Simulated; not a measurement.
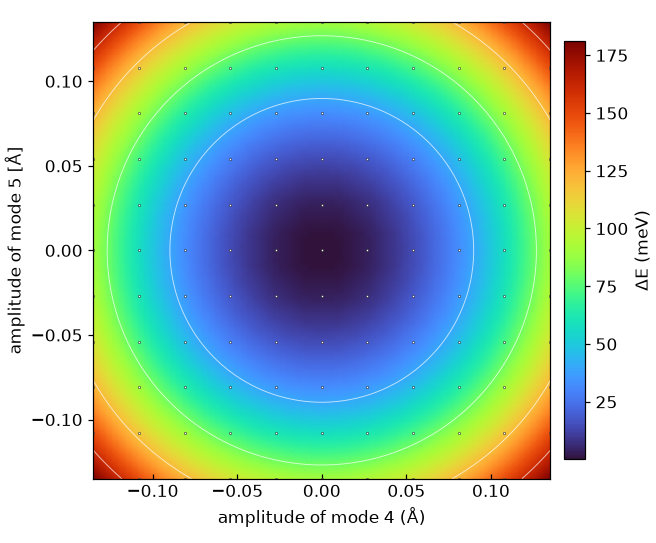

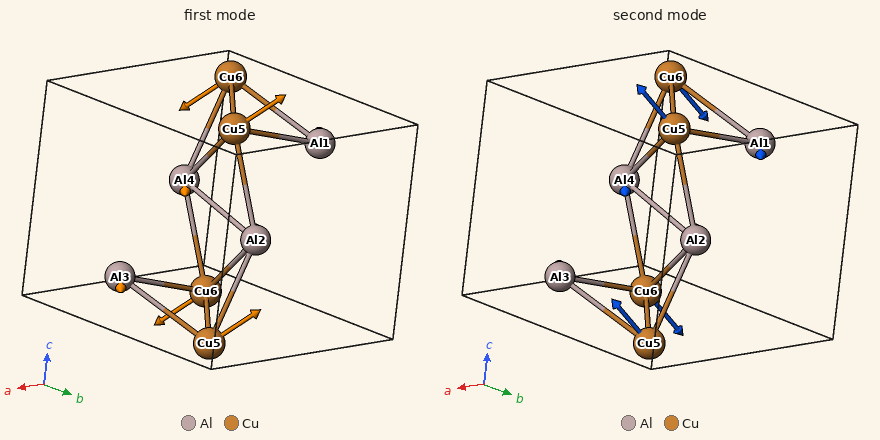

Energy landscape of Al2Cu (I4/mcm, No. 140; 6 atoms in the cell). The energy is mapped over two normal modes frozen in (zone-centre modes of the 6-atom cell of this scan). The first coordinate is: amplitude of mode 4 (138 cm⁻¹), largest displacement; the second: amplitude of mode 5 (138 cm⁻¹), largest displacement. Nothing is relaxed (the cell and all other modes fixed). The scan uses an 11 × 11 grid; 21 points were computed and 100 follow by symmetry. Points are written as (first, second). Energies: meV per cell, counted from the lowest grid point. Computed with an electronic-structure code, DFT PBE, scalar-relativistic, plane waves, PAW. Settings: cutoff 520 eV, k-mesh 10×10×10, gaussian smearing 0.15 eV, no spin polarisation.

In the figure: a smooth colour map with a few white contour lines, dots at the grid points. Between grid points the surface is interpolated. The second picture is the structure at the lowest point

### Where are the wells?

The lowest grid point is at (0.000 Å, 0.000 Å). It is the only kind of minimum in the scanned range. The highest grid point, (−0.135 Å, −0.135 Å), lies 181 meV above the lowest.

The input of one point:

```yaml
crystal:
  lattice:
    - [-3.0261521189, 3.0261521189, 2.4412820335]
    - [3.0261521189, -3.0261521189, 2.4412820335]
    - [3.0261521189, 3.0261521189, -2.4412820335]
  atoms:
    - { symbol: Al, position: [0.1587211658, 0.6587211658, 0.8174423316] }
    - { symbol: Al, position: [0.6587211658, 0.8412788342, 0.5] }
    - { symbol: Al, position: [0.8412788342, 0.3412788342, 0.1825576684] }
    - { symbol: Al, position: [0.3412788342, 0.1587211658, 0.5] }
    - { symbol: Cu, position: [0.75, 0.75, 0.0] }
    - { symbol: Cu, position: [0.25, 0.25, 0.0] }
basis:
  ecutwfc: 520.0
kpoints:
  mp_grid: { grid: [10, 10, 10] }
hamiltonian:
  xc: pbe
  pseudopotentials: { kind: paw, paw: { folder: soft_1 } }
scf:
  occupations: { method: gaussian, width: 0.15 }
output:
  forces: true
  stress: true
  eigenvalues: true
```

The whole map (21 points run) took 5.8 min on 4 threads of AMD EPYC 7B13 (Zen 3) (shared host).
